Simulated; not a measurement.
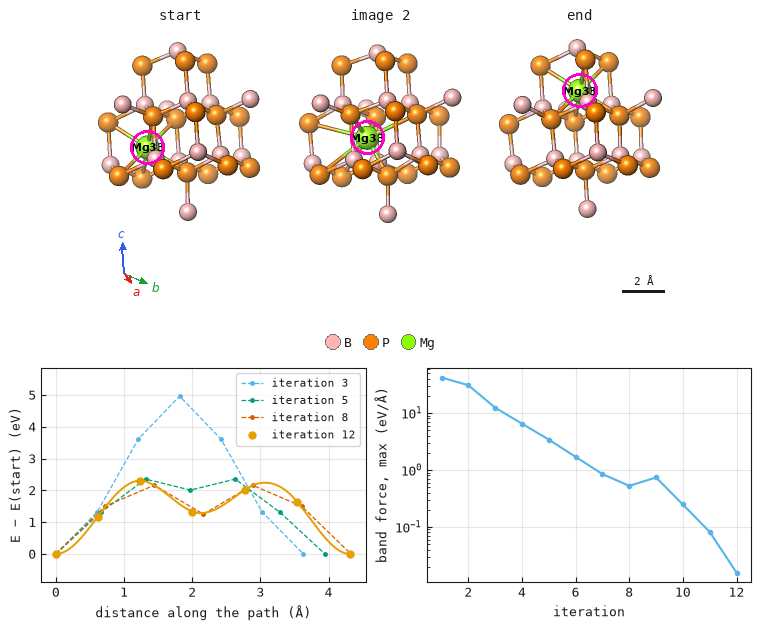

NEB run on a defect cell of composition MgB₁₆P₁₆ (cell charge +2) (33 atoms in the cell). Images are numbered from 0 (start) to 6 (end). The plot follows the band through its iterations. Style: ball-and-stick. Shown: the atoms within 4.6 Å of the middle of the path, slightly off an axis. The moving atom is ringed, with any periodic copies. Bonds to atoms that aren't drawn are left out.

Computed with an electronic-structure code, DFT PBE, scalar-relativistic, plane waves, PAW. Run with plane-wave cutoff 420 eV; k-point mesh 2 × 2 × 2; Gaussian smearing 0.02 eV; 5 movable images; climbing image.

**Judge this run.**

The run is converged, with reservations. The band converged in 12 iterations. The largest component of the band force went from 42 to 0.016 eV/Å. The climbing image converged on the top of the path. Its curvatures weren't checked. The first iteration put the highest image at 22.47 eV. The barrier is about 2.30 eV in both directions, with image 2 at the top; the ends have the same energy. The profile has 2 maxima (images 2, 4) with a dip at image 3 (+1.33 eV), so the process runs in steps.

Limits of the set-up: the periodic images lie only 7.9 Å apart, so the values are limited by the cell's size; the cell is charged, on a uniform background, and energies carry no finite-size correction.

Time and hardware: a run of the PBE path search behind this (33 atoms in its input) needed 3.8 min (wall time) on 4 threads of Intel Xeon Platinum 8581C (Emerald Rapids), with a peak memory of 1.9 GiB. Launch command: `dft run input.yaml --threads 4 --pin off --max-ram 8192MiB --backend cpu --events-out ev --progress --plain --runs-dir out`. The host was shared, and the program was a development build.
